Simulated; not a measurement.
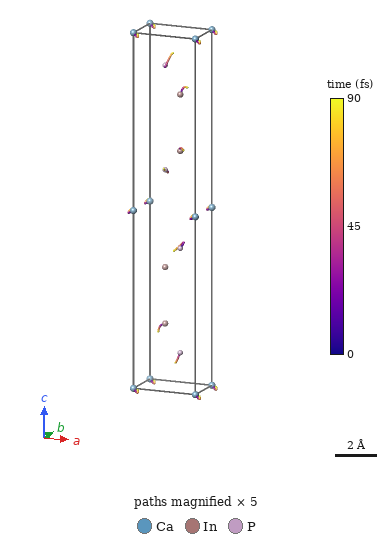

A Born-Oppenheimer molecular dynamics run of a 10-atom cell of CaIn2P2 (set up in P6_3/mmc), 90 fs long. Dots mark each atom's position at evenly spaced times, coloured by time; spheres stand at the starting positions. The excursions are magnified 5 times. Seen slightly off an axis in the reduced simulation cell.

Level of theory: DFT, PAW plane waves, PBE. Settings: plane-wave cutoff 420 eV; k-point mesh 4 × 4 × 1; Fermi-Dirac smearing 0.1 eV; constant energy (NVE); velocities drawn for 100 K; time step 3 fs.

The input:
```yaml
crystal:
  lattice:
    - [2.04204229, 3.53692099, 0.0]
    - [-2.042044, 3.53692198, 0.0]
    - [0.0, 0.0, 17.67673]
  atoms:
    - { symbol: Ca, position: [0.0, 0.0, 0.5] }
    - { symbol: Ca, position: [0.0, 0.0, 0.0] }
    - { symbol: In, position: [0.6667, 0.6666, 0.32934] }
    - { symbol: In, position: [0.3334, 0.3333, 0.82934] }
    - { symbol: In, position: [0.6667, 0.6666, 0.17066] }
    - { symbol: In, position: [0.3333, 0.3333, 0.67066] }
    - { symbol: P, position: [0.3333, 0.3334, 0.39679] }
    - { symbol: P, position: [0.6666, 0.6667, 0.89679] }
    - { symbol: P, position: [0.3333, 0.3334, 0.10321] }
    - { symbol: P, position: [0.6667, 0.6667, 0.60321] }
kpoints:
  mp_grid: { grid: [4, 4, 1] }
magnetization:
  spin_polarized: false
scf:
  occupations: { method: fermi_dirac, width: 0.1 }
hamiltonian:
  pseudopotentials: { kind: paw }
  xc: pbe
basis:
  ecutwfc: 420
md:
  timestep: 3.0
  n_steps: 30
  ensemble: nve
  temperature: 100.0
  initial_velocities: maxwell_boltzmann
  seed: 748821
```

Run as
```bash
dft run input.yaml --threads 2 --pin off --max-ram 2560MiB --backend cpu --events-out ev --progress --plain --runs-dir out
```

> Describe the motion.

In the second half of the run the atoms are, in the root-mean-square, this far from where they began (common drift taken out): Ca 0.09 Å, P 0.08 Å, In 0.07 Å. The run lasts only 90 fs, too short to tell vibration from diffusion. Over the second half the temperature averages 56 K (spread ±10 K). The potential energy in the second half lies on average 5.2 meV per atom above the first frame.

The run took 110 s on 2 threads of Arm Neoverse V1 (shared host), peak memory 0.62 GiB.
